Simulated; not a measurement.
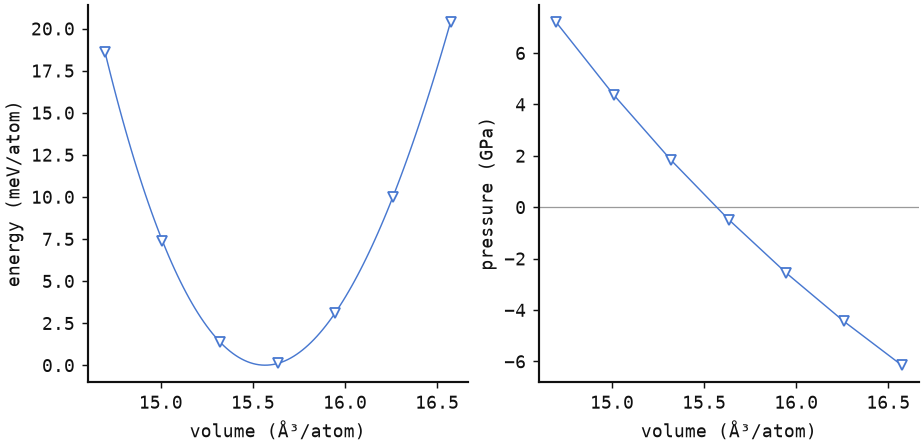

**Figure.** Energy and pressure against volume for TiAl₃, space group I4/mmm (No. 139).

A third-order Birch–Murnaghan fit gives V0 = 15.57 Å³/atom, B0 = 112 GPa and B′ = 4.0. The energy is 18.62 meV/atom at volume 14.70 Å³/atom and 20.38 meV/atom at 16.57 Å³/atom; the lowest computed point is at volume 15.63 Å³/atom (0.10 meV/atom), and no other minimum shows. The pressure falls from 7.20 GPa at volume 14.70 Å³/atom to −6.15 GPa at 16.57 Å³/atom, and changes sign near 15.57 Å³/atom.

Computed with an electronic-structure code: plane-wave DFT, no spin polarisation; energies at scaled volumes of the given cell, shape and fractions fixed, counted from the fit's minimum, third-order Birch-Murnaghan fit. Level: PBEsol.

| setting | value |
| --- | --- |
| k mesh | 10×10×10 |
| occupations | Fermi–Dirac |
| smearing width | 0.05 eV |
| potentials | built-in PAW |
| wave cutoff | 420 eV |
| density cutoff | 1680 eV |

Cell as given: a = 5.062 Å, b = 5.062 Å, c = 5.062 Å, α = 135.64°, β = 135.64°, γ = 64.53°; 4 atoms.

Note: the atomic fractions, and in a volume scan the shape, are frozen while scaling, which makes layered, chain and framework solids too stiff.

A run of the PBEsol equation of state behind this (4 atoms in its input) took 51 s on one thread of Intel Xeon at 2.3 GHz. The host was shared, and the program was a development build.
